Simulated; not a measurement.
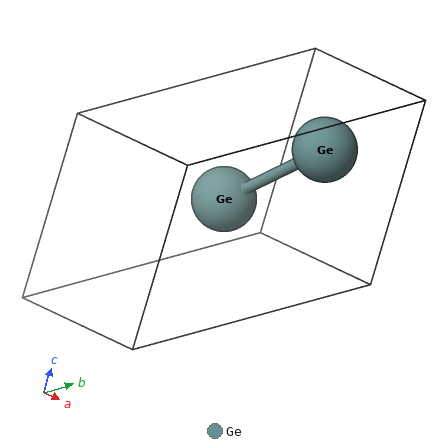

System: Ge, space group Fd-3m (No. 227). The picture shows the cell.

Structure:
```
CELL_PARAMETERS angstrom
0.00000 2.82877 2.82877
2.82877 0.00000 2.82877
2.82877 2.82877 0.00000
ATOMIC_POSITIONS crystal
Ge 0.50000 0.50000 0.50000
Ge 0.75000 0.75000 0.75000
```

How it was computed, with an electronic-structure code: deformation of a crystal at fixed volume, lengths along the axis scaled against those across it, fractional coordinates fixed, by plane-wave density functional theory with PAW datasets, free energies less that of the undisturbed cell; scalar-relativistic. Level: r2SCAN, no spin polarisation.

wave cutoff 500 eV; k mesh 12×12×12; occupations Gaussian; smearing width 0.05 eV; k shift (0, 0, 0) (mesh steps); start as given; path tetragonal; axis direction (0, 0, 1) (Cartesian unit vector).

Predict the energy change against relative axial ratio. The relative axial ratio takes the values 0.650, 0.707, 0.780, 0.850, 0.920, 0.960, 1.000, 1.050, 1.100, 1.200, 1.300, 1.414, 1.500.

The energy change is 338 meV/atom at relative axial ratio 0.650 and 573 meV/atom at 1.500; the lowest computed point is at relative axial ratio 1.000 (0 meV/atom), and no other minimum shows.

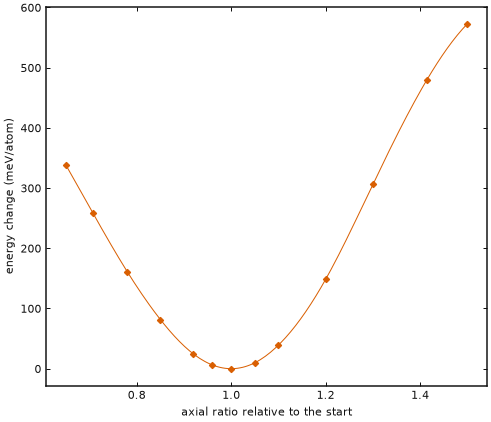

Note: gap closes along the scan on a mesh chosen for the insulator; reference crystal is not relaxed.

Run times: 13 of the runs behind this (r2SCAN single point; inputs of 2 atoms) needed 3.6 to 8.7 s of wall time each (median 6.8 s), on one thread of Intel Xeon 6975P-C (Granite Rapids). Launch command: `dft run input.yaml --threads 1 --pin off --max-ram 2560MiB --backend cpu --events-out ev --progress --plain --runs-dir out`. The hosts were shared, and the program was a development build.
